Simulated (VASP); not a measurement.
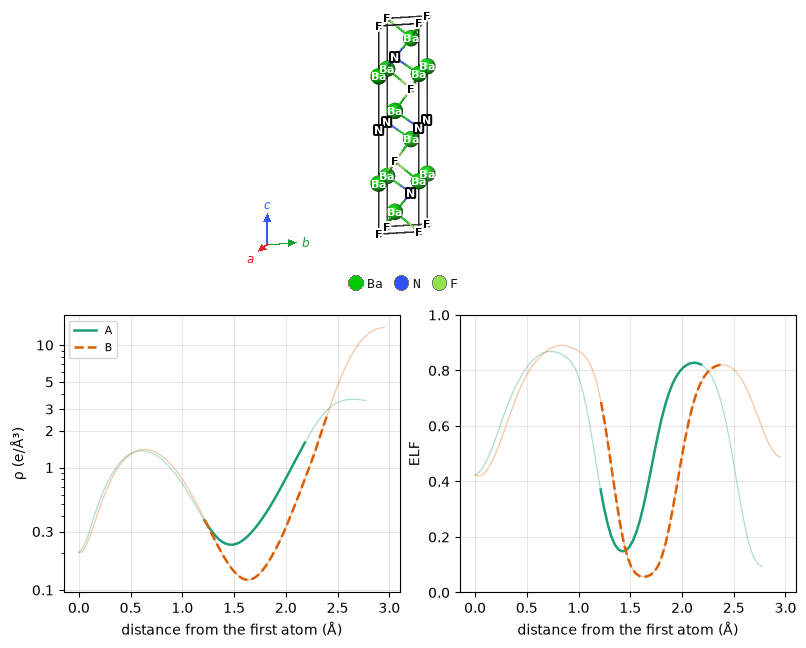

Figure. Ba₂NF. Valence pseudo-density and ELF along straight lines between neighbouring atoms. Thin, pale parts lie inside the atomic spheres. The structure is drawn too.

Space group R-3m; a cell that goes back to a database of computed crystals (as listed there, or changed since), not necessarily the ambient phase.

Computed with Kohn-Sham DFT of a periodic cell, PBEsol, VASP PAW PBE potentials, recommended in VASP 6.6.1.

In a PAW calculation such maps are meaningful between the atoms, not at the nuclei.

**Which curve belongs to which contact (Ba–F and Ba–N)? The first atom named is at distance zero.**

Curve A: Ba–N (2.77 Å): ρ is about 0.25 e/Å³ halfway; the ELF is about 0.15 at the midpoint: a closed-shell, largely ionic contact. Curve B: Ba–F (2.95 Å): ρ is about 0.15 e/Å³ halfway, with its minimum of 0.12 e/Å³ about 1.6 Å from Ba; the ELF is about 0.10 at the midpoint (an ionic contact with no shared pair).

Run time: the PBEsol single point behind this (4 atoms in its input) took 4.8 min of wall time on one MPI rank of Intel Xeon Platinum 8488C (Sapphire Rapids). Command: `mpirun -np 1 vasp_std > vasp.out`. The host was shared with other jobs, which can slow a run.
